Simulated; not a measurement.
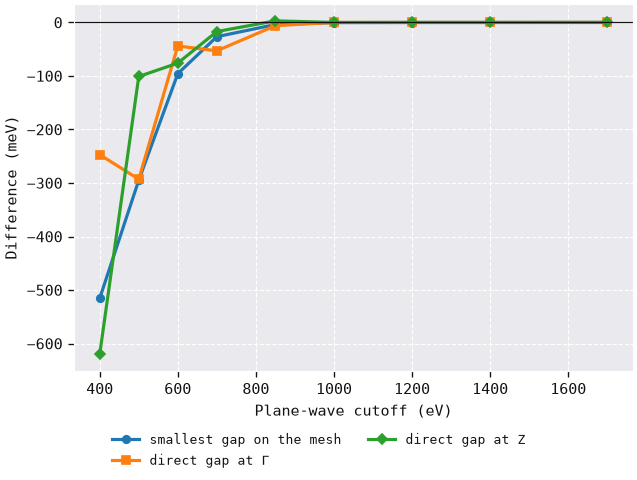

Gaps of SnO₂, space group R-3m (No. 166), 3 atoms in the primitive cell (a = 3.234 Å, c = 14.402 Å (hexagonal axes)) as the plane-wave cutoff is raised, all else fixed but the density cutoff, which follows it. The plot shows differences from the last run. In reduced coordinates of the cell that was run, Z is (0.5, 0.5, 0.5). The cell is at −8 GPa in LDA+SOC. Method: LDA, PseudoDojo standard (PBE files), spin-orbit coupling, no magnetisation, 8×8×8 k mesh, cold smearing of 0.1 eV.

Which plane-wave cutoff is enough for 10 meV?

The smallest gap on the mesh starts −516 meV from the last run and stays within 10 meV of it from 850 eV on. The direct gap at Γ starts −247 meV from the last run and stays within 10 meV of it from 850 eV on. The direct gap at Z starts −620 meV from the last run and stays within 10 meV of it from 850 eV on. The approach isn't monotonic for the direct gap at Γ.

| plane-wave cutoff | smallest gap on the mesh (eV) | direct gap at Γ (eV) | direct gap at Z (eV) |
| --- | --- | --- | --- |
| 400 eV | 1.167 | 1.561 | 3.220 |
| 500 eV | 1.388 | 1.515 | 3.739 |
| 600 eV | 1.587 | 1.764 | 3.764 |
| 700 eV | 1.656 | 1.755 | 3.823 |
| 850 eV | 1.679 | 1.802 | 3.843 |
| 1000 eV | 1.682 | 1.808 | 3.840 |
| 1200 eV | 1.683 | 1.808 | 3.840 |
| 1400 eV | 1.683 | 1.808 | 3.840 |
| 1700 eV | 1.683 | 1.808 | 3.840 |

The potentials were made for another functional. LDA, GGA and most meta-GGA functionals understate gaps. The usual form of SnO2 is rutile.

Cost: 9 timed runs behind this took 5.1 to 35 s of wall time each (median 13 s), on 2 threads of Arm Neoverse V2. Launch command: `dft run input.yaml --threads 2 --pin off --max-ram 5632MiB --backend cpu --events-out ev --progress --plain --runs-dir out`. The hosts were shared with other jobs. The program was a development build.
